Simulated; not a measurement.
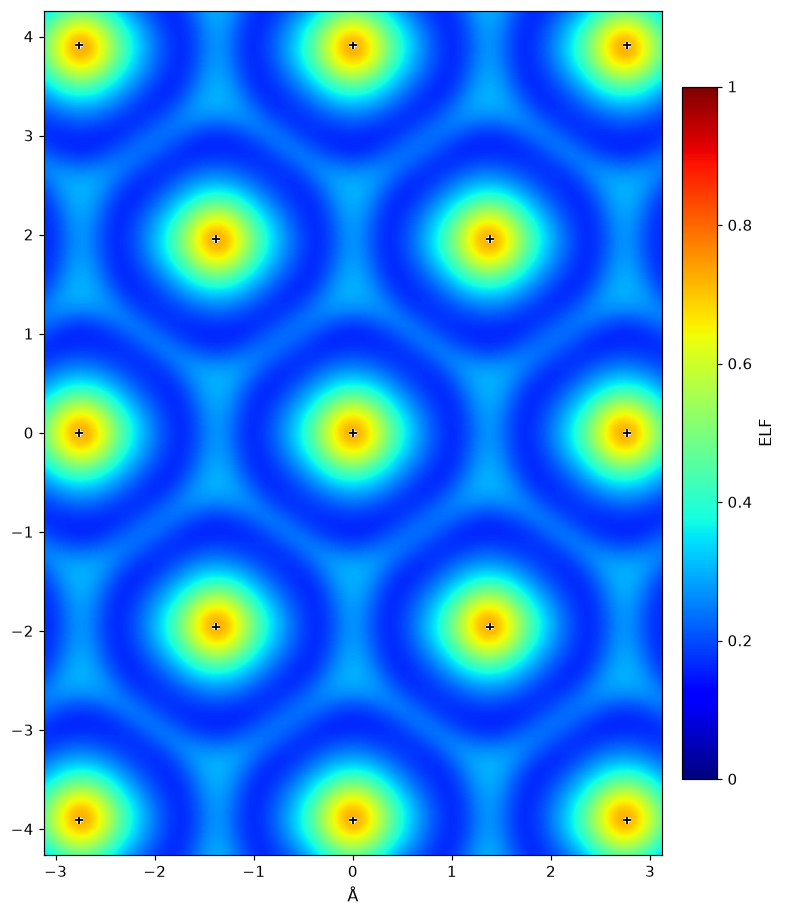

The electron localisation function on a plane through atoms (crosses mark nuclei in the plane).

These are results of an electronic-structure code, DFT r2SCAN, scalar-relativistic, plane waves, PAW, not measurements.

Candidates:
A. TiO, a = 4.98 Å, b = 4.98 Å, c = 2.87 Å, α = 90.00°, β = 90.00°, γ = 120.00°. Space group P-62m; a cell that goes back to a database of computed crystals (as listed there, or changed since), not necessarily the ambient phase; computed without spin polarisation.
B. Ni, a = 2.77 Å, b = 2.77 Å, c = 2.77 Å, α = 90.00°, β = 90.00°, γ = 90.00°. Space group Im-3m; a cell that goes back to a database of computed crystals (as listed there, or changed since), not necessarily the ambient phase; spin-polarised.
C. FeSb, a = 4.13 Å, b = 4.13 Å, c = 5.06 Å, α = 90.00°, β = 90.00°, γ = 120.00°. Space group P6₃/mmc; the program warned that a lower state may break the symmetry; spin-polarised.

Q: Which system is this?

A: Candidate B: Ni on the (11̄0) plane of the conventional cell, which holds Ni. Ni–Ni (2.40 Å): the ELF is about 0.25 at the midpoint (no shared electron pair shows on this line).

Timing: 3 timed runs behind this (r2SCAN single point) took 2.3 to 14 min of wall time each, on one thread of Intel Xeon at 2.5 GHz (Skylake/Cascade Lake). Launch command: `dft run input.yaml --threads 1 --pin off --max-ram 2560MiB --backend cpu --events-out ev --progress --plain --runs-dir out`. The hosts were shared, so the times are rough. The program was a development build.
